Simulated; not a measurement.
# AgBr: 5 runs along one coordinate

System: AgBr (2 atoms in the cell).
Method: Kohn-Sham DFT of a periodic cell, LC-wPBE, built-in PAW, no spin polarisation.

The 5 runs differ only in the geometry, by an even scaling of the cell at fixed fractional positions. The structure derives from an entry of the Crystallography Open Database.

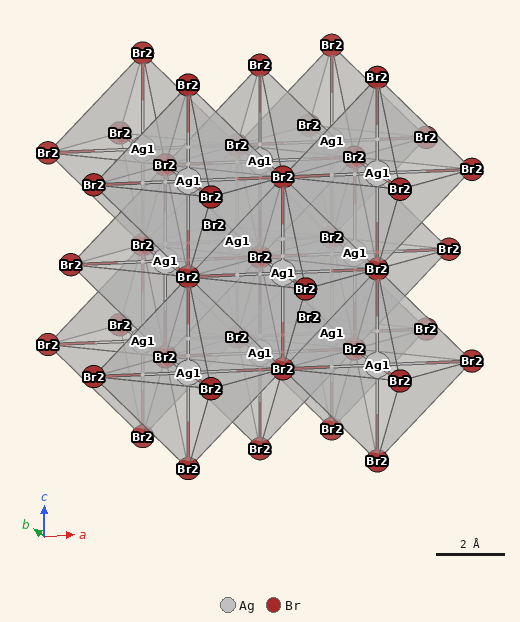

Figure 1. The structure of run 3 (polyhedral view of the cell 4 times as large as that of the calculation, set on its symmetry axes, seen slightly off an axis; polyhedra are completed across the faces of the cell; atoms are numbered from 1 in the order of the input).

**Input of run 3**
```yaml
crystal:
  lattice:
    - [0.0, 2.87015, 2.87015]
    - [2.87015, 0.0, 2.87015]
    - [2.87015, 2.87015, 0.0]
  atoms:
    - { symbol: Ag, position: [0.0, 0.0, 0.0] }
    - { symbol: Br, position: [0.5, 0.5, 0.5] }
hamiltonian:
  xc: lc_wpbe
  pseudopotentials: { kind: paw }
kpoints:
  mp_grid: { grid: [4, 4, 4] }
scf:
  occupations: { method: fermi_dirac, width: 0.05 }
output:
  forces: true
  stress: true
  eigenvalues: true
```

Command:
```bash
dft run input.yaml --threads 2 --pin off --max-ram 5632MiB --backend cpu --events-out ev --progress --plain --runs-dir out
```

Run 2 differs from it as follows:
```diff
-    - [0.0, 2.87015, 2.87015]
-    - [2.87015, 0.0, 2.87015]
-    - [2.87015, 2.87015, 0.0]
+    - [0.0, 2.8508866679, 2.8508866679]
+    - [2.8508866679, 0.0, 2.8508866679]
+    - [2.8508866679, 2.8508866679, 0.0]
```

**Results, with one run withheld**

| run | volume per atom (Å³) | free energy per atom, from the lowest run given (meV) | pressure (GPa) | gap on the mesh (eV) |
| --- | --- | --- | --- | --- |
| 1 | 22.698 | 14.30 | 3.29 | 6.94 |
| 2 | 23.171 | ? | ? | ? |
| 3 | 23.644 | 1.78 | 1.06 | 6.95 |
| 4 | 24.116 | 0.00 | 0.13 | 6.95 |
| 5 | 25.062 | 3.90 | −1.40 | 6.97 |

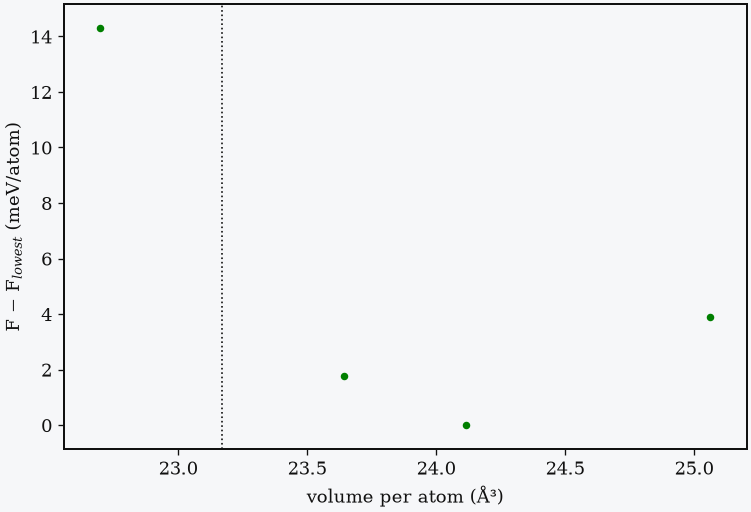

Figure 2. Free energy per atom of the runs given; the dotted line marks run 2.

Estimate the energy of run 2 from the others.

A quadratic polynomial in V^(−2/3) (the Birch–Murnaghan form), fitted to the 4 runs given, misses them by at most 0.01 meV per atom. With x = V^(−2/3) − 0.12068 Å⁻², it reads F = 0.65698 + 1225.7 x + 5.2538e+05 x² (meV per atom). At run 2 it gives 6.47 meV per atom, and the run itself gives 6.37. The slope of the fit gives a pressure −dF/dV of 2.10 GPa there, and the run prints 2.11 GPa. The fit has its minimum at 24.203 Å³ per atom, where V d²F/dV² gives 44.2 GPa: the bulk modulus at this level, since symmetry fixes the shape and the positions. The gap on the mesh goes, without turning, from 6.94 eV in run 1 to 6.97 eV in run 5; run 2 has 6.94 eV. These are gaps of this functional on this mesh, which can miss the band edges; they aren't the measured gap.

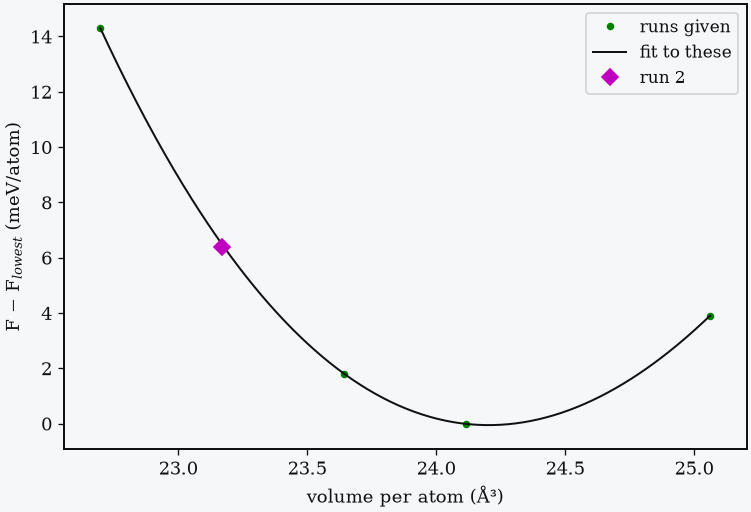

Figure 3. The fit and the withheld run.

**Output, shortened to warnings, some set-up lines, iterations and results (run 2)**
```
Warning: output.stress: scf.convergence.dr2_threshold = 1e-7 eV (the SCF's general default) is looser than the 2e-10 eV advised for a printed stress (1e-10 eV for each atom of the cell: 2). What an SCF threshold leaves in a stress goes as its square root, and in the free energy as the threshold itself, and one threshold admits the most on a small cell: of the crystals measured, under no hybrid …
Warning: output.stress: scf.exx.energy_threshold = 1e-6 eV is looser than the 2e-8 eV advised for a stress under a hybrid functional (1e-8 eV for each atom of the cell: 2). Every SCF of the exchange loop can meet its threshold on dr2 while the loop round them stops early: no threshold on dr2 bounds what that leaves in the stress. Set scf.exx.energy_threshold to 2e-8 eV or tighter. The threshold …
Basis set: ecut = 420 eV, 893 PW (Γ), exchange–correlation on 54×54×54 points (8 copies of the dense FFT grid, shifted against one another)
Symmetry: 48 space group operations
k-points: 8 of 64
Initial density: superposition of atomic densities (neutral atoms: chi_scale 0, normalization atom), corrected by the library's trained network
[...]
SCF iter   1: F=—  HF=-10374.306578 eV  |F-HF|=—  |Δ(HF+E_count)|=         —  Δρ=7.94e-4  dr2=3.57e-4  ethr=1.77e-3  ⟨swp⟩=7.5  Hψ=571  notcnv=0
SCF iter   2: F=—  HF=-10374.306986 eV  |F-HF|=—  |Δ(HF+E_count)|=   4.07e-4  Δρ=3.10e-4  dr2=4.72e-5  ethr=1.37e-6  ⟨swp⟩=4.0  Hψ=417  notcnv=0
SCF iter   3: F=-10374.307001 eV  HF=-10374.306992 eV  |F-HF|=8.78e-6  |Δ(HF+E_count)|=   6.14e-6  Δρ=1.57e-4  dr2=4.63e-6  ethr=1.77e-8  ⟨swp⟩=2.0  Hψ=535  notcnv=0
SCF 1 stopped early in 3 iterations: F = -10374.307001 eV  dr2 = 4.63e-6
SCF iter   1: F=—  HF=-10373.712655 eV  |F-HF|=—  |Δ(HF+E_count)|=         —  Δρ=6.59e-3  dr2=1.63e-2  ethr=1.78e-7  ⟨swp⟩=6.9  Hψ=691  notcnv=0
[... 8 lines ...]
SCF iter   4: F=-10373.794079 eV  HF=-10373.794079 eV  |F-HF|=9.09e-12  |Δ(HF+E_count)|=   1.58e-8  Δρ=5.54e-6  dr2=8.76e-9  ethr=3.18e-10  ⟨swp⟩=3.1  Hψ=351  notcnv=0
SCF 3 converged in 4 iterations: F = -10373.794079 eV  dr2 = 8.76e-9
SCF iter   1: F=—  HF=-10373.794080 eV  |F-HF|=—  |Δ(HF+E_count)|=         —  Δρ=6.12e-6  dr2=7.65e-9  ethr=1.62e-9  ⟨swp⟩=4.1  Hψ=330  notcnv=0
SCF iter   2: F=-10373.794080 eV  HF=-10373.794080 eV  |F-HF|=1.09e-9  |Δ(HF+E_count)|=   5.78e-9  Δρ=3.32e-6  dr2=2.20e-9  ethr=2.77e-11  ⟨swp⟩=3.0  Hψ=286  notcnv=0
SCF 4 converged in 2 iterations: F = -10373.794080 eV  dr2 = 2.20e-9
  Residual-converged pass: ⟨swp⟩=2.9  Hψ=257  notcnv=0  max |occ|·‖R‖ = 2.3e-6 eV (tolerance 2.4e-6 eV)  dr2=2.19e-9  dr2_onsite=2.81e-10  max |Δocc| = 0.0e0
hybrid outer 3: dexx = +3.783e-9 eV, tail = 5.03e-9 eV, Δε = 2.11e-4 eV (about 6.40e-5 eV left of the loop's levels), ΔF = 5.55e-29 eV/Å (tail inf)
hybrid SCF converged: 3 outer / 11 inner (+3 warm-up), last move |dexx| = 3.78e-9 eV, tail = 5.03e-9 eV
Stability not checked: this state was not tested for a lower state beside it, because the functional holds exact exchange (a hybrid, or Hartree-Fock), whose exchange loop this test does not read (fock_operator; see scf.lower_state_search)
Free energy (F): -10373.794080 eV
Frozen-core exchange: fock
Harris-Foulkes:  -10373.794080 eV  (|F-HF|=1.09e-9)
Internal energy: -10373.794080 eV  (E = F + TS)
E sigma→0 (E₀):  -10373.794080 eV
Fermi energy:    8.474255 eV
--- Per-component energies (eV) ---
  E_band       = -485.013575
  E_kinetic    = 663.676406
  E_local      = -3303.045809  (includes V_loc(G=0)·N_el)
  E_nonlocal   = 156.501457
  E_hartree    = 1449.601082
  E_xc         = -308.007950
  E_vxc        = -234.666253  (∫ρ·V_xc dr)
  E_exx        = -139.557751  (= α·E_x^exact, valence–valence)
  E_paw        = -6153.252505  (= ΣΔE_a)
  E_vpaw       = -387.565163  (= ΣTr[D̂ρ^β])
  E_aug_tail   = 0.000321  (compensation charges beyond the density's cutoff)
  E_ewald      = -2739.706359
  E_core_change = -0.002971  (= ΣΔE_core)
  E_smearing   = -0.000000  (= −TS)
  E_closure    = 0.000000  (closes the sum)
  Σ components = -10373.794080   (vs F -10373.794080, Δ=0.00e0)
--- Forces (eV/Å), atoms counted from 1 ---
  atom   1  Ag     0.00000000    -0.00000000    -0.00000000
  atom   2  Br    -0.00000000    -0.00000000     0.00000000
  max |Σ_I F_I| component: 5.78e-29 eV/Å
--- Stress (GPa, compression-positive) ---
        2.105432      -0.000000      -0.000000
       -0.000000       2.105432      -0.000000
       -0.000000       0.000000       2.105432
  P = ⅓ Tr σ = 2.1054 GPa (21.054 kbar)
```

The program warns: the exchange loop's threshold is looser than advised for the stress; the SCF threshold is looser than advised for the printed stress.

Time and hardware: 5 timed runs behind this (LC-wPBE single point; inputs of 2 atoms) took 9.2 to 10 s of wall time each (median 9.5 s), on 2 threads of AMD EPYC 7B13 (Zen 3). The hosts were shared with other jobs. The program was a development build.
